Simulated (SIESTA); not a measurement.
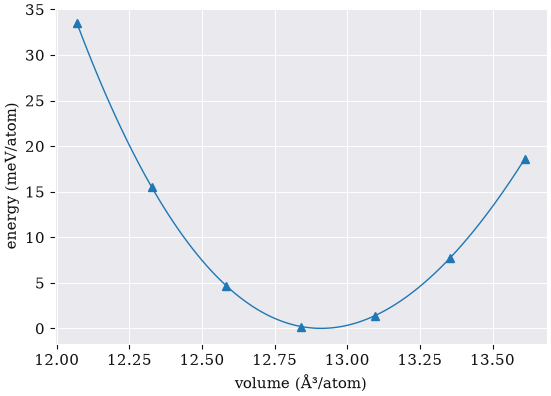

The figure shows the energy against volume for BaTiO₃, space group R3m (No. 160).

Structure:
```
CELL_PARAMETERS angstrom
2.82737 1.63238 2.31839
-2.82737 1.63238 2.31839
0.00000 -3.26476 2.31839
ATOMIC_POSITIONS crystal
Ba 0.00000 0.00000 0.00000
Ti 0.48450 0.48450 0.48450
O 0.50860 0.01750 0.50860
O 0.01750 0.50860 0.50860
O 0.50860 0.50860 0.01750
```

How it was computed, with SIESTA 5.4.2: DFT in numerical atomic orbitals with pseudopotentials, no spin polarisation; energies at scaled volumes of the given cell, shape and fractions fixed, counted from the fit's minimum, third-order Birch-Murnaghan fit. Level: PBEsol.

| setting | value |
| --- | --- |
| k mesh | 7×7×7 |
| occupations | Fermi–Dirac |
| smearing width | 0.05 eV |
| potentials | PseudoDojo 0.4 standard, converted to PSML, two zetas on semicore shells |
| program settings | basis DZP, mesh cutoff 800 Ry |

This calculation gives: equilibrium volume 12.91 Å³/atom and bulk modulus 173 GPa.

Now the level changes from PBEsol to LDA. The second calculation uses k mesh 5×5×5. How do these quantities change?

The equilibrium volume falls from 12.91 to 12.58 Å³/atom (−2.6 %) and the bulk modulus rises from 173 to 188 GPa (+8.7 %).

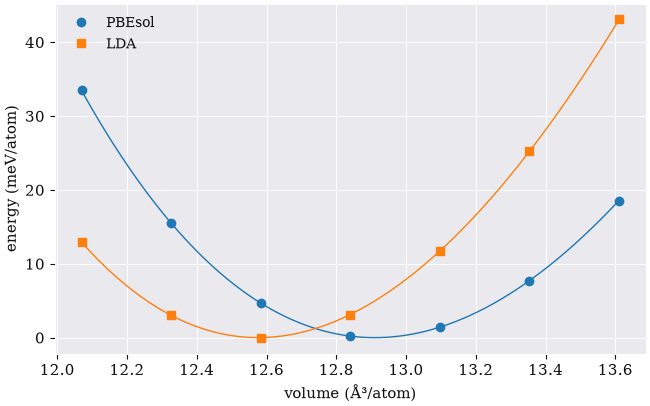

The two results together.

For both, limits of the calculation: mulliken charges of long orbitals; the atomic fractions, and in a volume scan the shape, are frozen while scaling, which makes layered, chain and framework solids too stiff.

V0 and the bulk modulus come from third-order Birch–Murnaghan fits.

Wall time of the runs with 5 atoms in the input: LDA single point (7 runs), 4.3 to 5.6 min each; PBEsol single point (7 runs), 5 to 6.6 min each; LDA equation of state, 34 min; PBEsol equation of state, 40 min. They ran on one thread of Intel Xeon at 2.5 GHz (Skylake/Cascade Lake). The times give a sense of scale, and aren't a controlled comparison. The hosts were shared with other jobs, which can slow a run.
